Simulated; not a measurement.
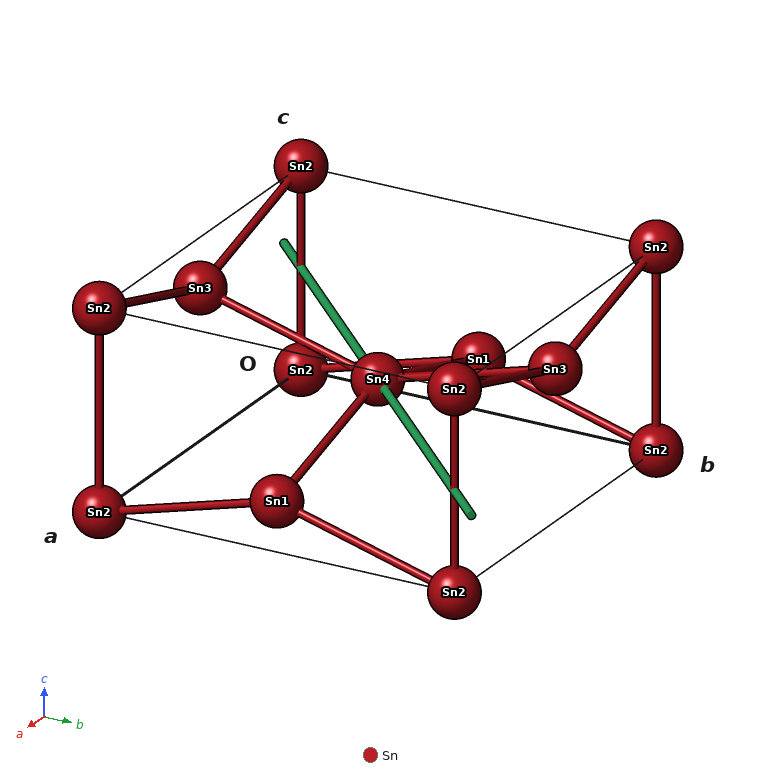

The coloured rod is the axis of a symmetry operation of the crystal. Crystal: Sn, the geometry relaxed at fixed volume with DFT PBE, scalar-relativistic, plane waves, PAW. All values are computed from the atomic coordinates in the standard setting (tolerance 0.002 Å).

a = 5.686 Å, b = 5.686 Å, c = 3.093 Å, α = 90.00°, β = 90.00°, γ = 90.00°.

| atom | x | y | z |
| --- | --- | --- | --- |
| Sn1 | 0.0000 | 0.5000 | 0.2500 |
| Sn2 | 0.0000 | 0.0000 | 0.0000 |
| Sn3 | 0.5000 | 0.0000 | 0.7500 |
| Sn4 | 0.5000 | 0.5000 | 0.5000 |

Take the operation x, y, z → y, x, −z+1.

What kind of operation is it, and where does it lie?

Answer. It is a 2-fold rotation, about the line along [1 1 0] through (1/2, 1/2, 1/2).

Onto which atom does it carry each atom (up to whole multiples of a, b and c)?

Answer. Sn1 → Sn3, Sn2 → Sn2, Sn3 → Sn1, Sn4 → Sn4.

What is the crystal's space group?

Answer. I4₁/amd, No. 141, origin choice 1.

Run time: the PBE fixed-volume relaxation behind this (2 atoms in its input) took 16 s of wall time on one thread of AMD EPYC 9R45 (Zen 5), with a peak memory of 0.52 GiB. The host was shared, so the time is rough. The program was a development build.
